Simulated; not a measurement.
AlAgS₂: several calculations on one system

**1. Relaxation**

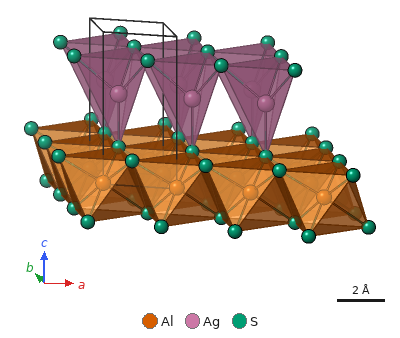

Starting structure of crystalline AlAgS2 (set up in P3m1). Style: polyhedral. Shown: the cell of the calculation, repeated 3 × 2 × 1 with one cell outlined, slightly off an axis.

Case: volume × 0.88, shape and atoms relaxed.

Computed with DFT PBE, scalar-relativistic, plane waves, PAW.

The input:
```yaml
crystal:
  lattice:
    - [3.3758021889, 0.0, 0.0]
    - [-1.6879010944, 2.9235304538, 0.0]
    - [0.0, 0.0, 6.6648115258]
  atoms:
    - { symbol: Al, position: [0.0, 0.0, 0.0079423609] }
    - { symbol: Ag, position: [0.3333333333, 0.6666666667, 0.543041841] }
    - { symbol: S, position: [0.3333333333, 0.6666666667, 0.1927505245] }
    - { symbol: S, position: [0.6666666667, 0.3333333333, 0.8012652733] }
basis:
  ecutwfc: 420
kpoints:
  mp_grid: { grid: [9, 9, 4] }
hamiltonian:
  xc: pbe
scf:
  occupations: { method: gaussian, width: 0.02 }
output:
  forces: true
  stress: true
  eigenvalues: true
relax:
  adjacent_minimum: "off"
  f_tol: 0.01
  max_steps: 30
  cell: { stress_tol: 0.1, fix: [volume] }
```

Command:
```bash
dft run input.yaml --threads 1 --pin off --max-ram 2560MiB --backend cpu --events-out ev --progress --plain --runs-dir out
```

> Where does the relaxation end?

After 3 accepted moves (4 points after the start) the energy has fallen by 0.5 meV per atom. The largest force component goes from 0.15 to 0.0067 eV/Å. Pressure: 13.14 GPa at the start and 12.85 GPa at the end. At 1 point the geometry stayed and the basis and grid were re-selected for the new cell (energy shift of less than 0.05 meV per atom at most each time). S3 moves most relative to the cell: 0.008 Å along +c. By element the largest moves are S 0.008 Å, Ag 0.002 Å, Al 0.001 Å. The drawn cell changes at constant volume: a = b 3.376 → 3.368 Å (−0.2 %), c 6.665 → 6.696 Å (+0.5 %). The space group stays P3m1 (No. 156). Cost: 28 s on 1 thread of Arm Neoverse V1 (shared host), peak memory 0.38 GiB.

Step by step:

```csv
step,"E − E(0), meV/atom","largest force component, eV/Å","pressure, GPa",note
0,0.00,0.1483,13.14,
1,-0.34,0.0712,12.71,
2,-0.48,0.0136,12.86,
3,-0.48,0.0068,12.85,
4,-0.49,0.0067,12.85,"same geometry, new basis"
```

**2. Relaxation**

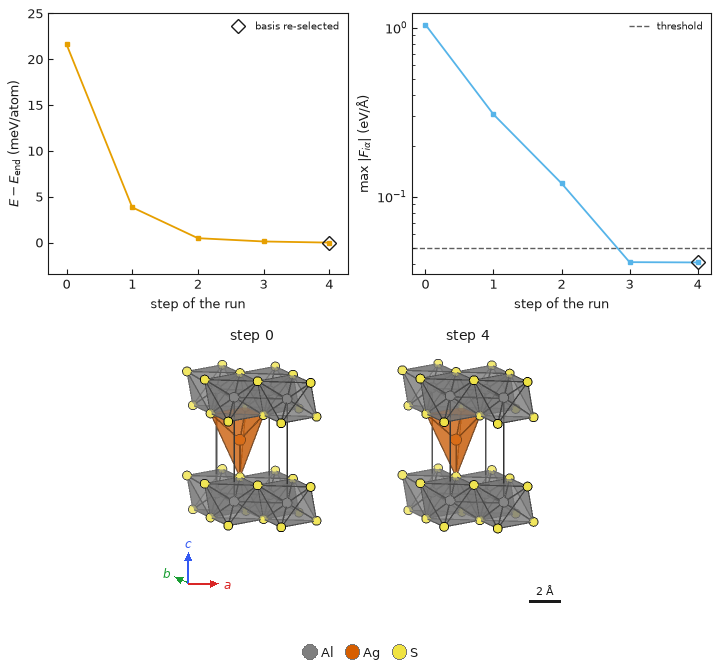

First and last geometry of a relaxation of solid AlAgS2 (set up in P3m1) (coarse preliminary run), with the history of the run. The picture is a polyhedral view of the cell of the calculation, seen slightly off an axis.

Method: DFT PBE, scalar-relativistic, plane waves, PAW. Settings: plane-wave cutoff 420 eV; k-point mesh 6 × 6 × 4; occupations gaussian; smearing width 0.1 eV; no spin polarisation; cell and atoms relaxed; force threshold 0.05 eV/Å; at most 80 steps.

What do the curves and the structures tell?

It converged. An S atom moves most relative to the cell: 0.065 Å along −c. By element the largest moves are S 0.065 Å, Al 0.056 Å, Ag 0.015 Å. Cell: a = b 3.500 → 3.544 Å (+1.3 %), c 6.840 → 6.876 Å (+0.5 %). Volume +3.1 %. Near-neighbour distances that change, for instance: Al–S 2.388 → 2.479 Å, Ag–S 2.456 → 2.430 Å, Ag–S 2.733 → 2.725 Å, Al–S 2.388 → 2.396 Å. Among the angles between lasting bonds that change: Al–S–Ag 169.9° → 173.1°, S–Al–S 180.0° → 177.0°, Al–S–Al 94.3° → 91.2°. The space group stays P3m1 (No. 156). Over 3 accepted moves (4 points after the start) the energy falls by 21.6 meV per atom. Largest force component: 1 eV/Å at the start, 0.041 eV/Å at the end. The pressure goes from 3.37 to −0.02 GPa. At 1 point the geometry stayed and the basis and grid were re-selected for the new cell (energy shift of 0.1 meV per atom at most each time).

**3. A change**

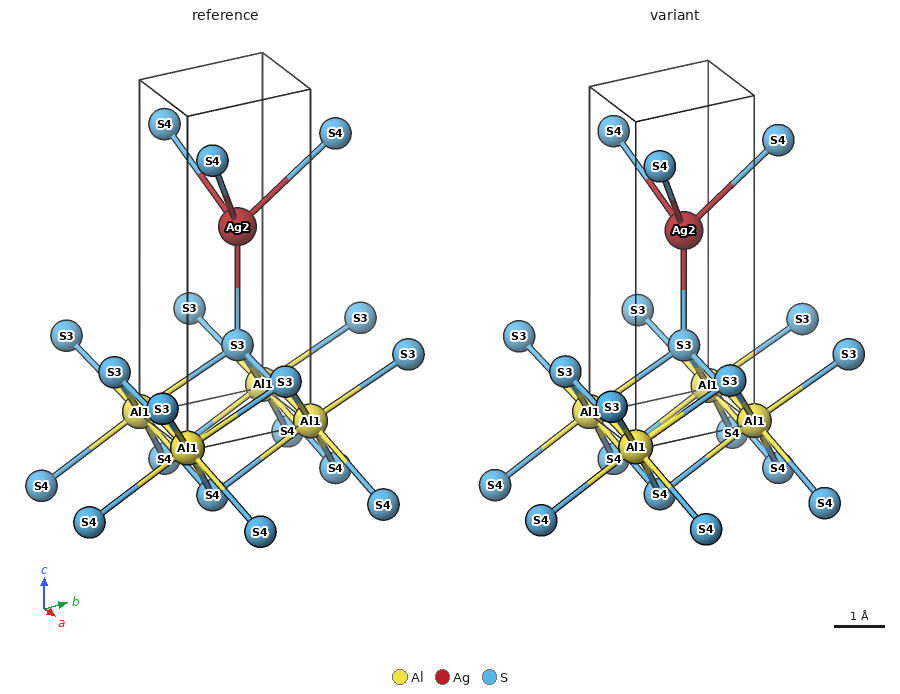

Left: crystalline AlAgS2 (set up in P3m1). Right: the same structure after one change, at the same scale. Style: ball-and-stick. Shown: the cell of the calculation, slightly off an axis.

Level of theory: DFT PBE, scalar-relativistic, plane waves, PAW. Set-up: plane-wave cutoff 420 eV; k-point mesh 9 × 9 × 4; occupations gaussian; smearing width 0.02 eV; no spin polarisation.

### What distinguishes the right structure from the left one?

The volume is changed by −9.0 %. The cell's shape and the atoms are relaxed at that volume.

### How do the computed properties respond?

It costs 42.4 meV per atom. The pressure goes from 0.0 to 8.8 GPa. The volume changes by −9.0 %, with a = b 3.542 → 3.414 Å (−3.6 %), c 6.880 → 6.740 Å (−2.0 %). The atom that moves furthest relative to the cell is S3 (0.025 Å along +c). Al and Ag stay in place. Near-neighbour distances before and after: Ag–S 2.720 → 2.629 Å, Ag–S 2.436 → 2.361 Å, Al–S 2.481 → 2.413 Å, Al–S 2.394 → 2.332 Å. The space group stays P3m1 (No. 156).
